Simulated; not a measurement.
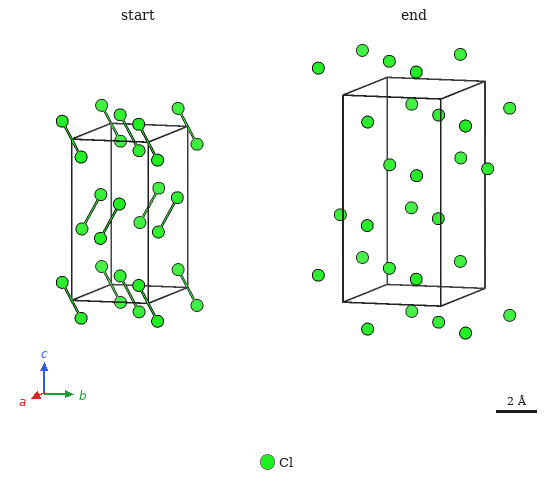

The structure of a crystal of Cl (a generated structure, set up in Cmce) before (left) and after (right) a relaxation, at one scale.

The picture is a ball-and-stick view of the conventional cell (2 times the calculation's cell), seen slightly off an axis. Lengths and directions refer to the drawn axes.

These are results of DFT PBE+D3(BJ), scalar-relativistic, plane waves, PAW; settings changed, not measurements.

The input:
```yaml
crystal:
  lattice:
    - [3.2730018407, -2.0082064339, 0.0]
    - [3.2730018407, 2.0082064339, 0.0]
    - [0.0, 0.0, 8.1362411373]
  atoms:
    - { symbol: Cl, position: [0.123610237, 0.876389763, 0.1089217153] }
    - { symbol: Cl, position: [0.623610237, 0.376389763, 0.3910782847] }
    - { symbol: Cl, position: [0.876389763, 0.123610237, 0.8910782847] }
    - { symbol: Cl, position: [0.376389763, 0.623610237, 0.6089217153] }
basis:
  ecutwfc: 420
kpoints:
  mp_grid: { grid: [8, 8, 4] }
hamiltonian:
  xc: pbe
  dispersion: d3bj
scf:
  occupations: { method: gaussian, width: 5.0 }
  max_iter: 60
output:
  forces: true
  eigenvalues: true
  stress: true
relax:
  adjacent_minimum: "off"
  f_tol: 0.01
  max_steps: 60
  cell: { stress_tol: 0.1 }
```

Launched with:
```bash
dft run input.yaml --threads 1 --pin off --max-ram 2560MiB --backend cpu --events-out ev --progress --plain --runs-dir out
```

What changed between the two?

The run was cut off at its time limit before the program reported convergence, but its last step already meets the force threshold: the largest component is 0.0024 eV/Å against 0.01 eV/Å. The pressure is within 0.01 GPa of its target. The input was poor on purpose: a smearing of electronvolts. After 10 geometry steps the energy has fallen by 4.727 eV per cell of the calculation. The largest force component goes from 4.5 to 0.0024 eV/Å. Pressure: 14.67 GPa at the start and 0.00 GPa at the end. The largest moves relative to the cell, 0.68 Å, are those of Cl1, Cl2, Cl3 and Cl4. Cl1 goes roughly along −b. The drawn cell changes as follows: a 6.546 → 7.323 Å (+11.9 %), b 4.016 → 5.144 Å (+28.1 %), c 8.136 → 10.454 Å (+28.5 %); the volume changes by +84.1 %. Near-neighbour distances that change, for instance: Cl1–Cl3 2.032 → 3.684 Å. Near contacts open: Cl1–Cl3 (2.03 → 3.68 Å), Cl2–Cl4 (2.03 → 3.68 Å). The space group stays Cmce (No. 64).

Timing: the run behind this (4 atoms in its input) was stopped at its time limit after 2.7 min of wall time on one thread of Intel Xeon Platinum 8488C (Sapphire Rapids), with a peak memory of 0.68 GiB. The host was shared, so the time is rough. The program was a development build.
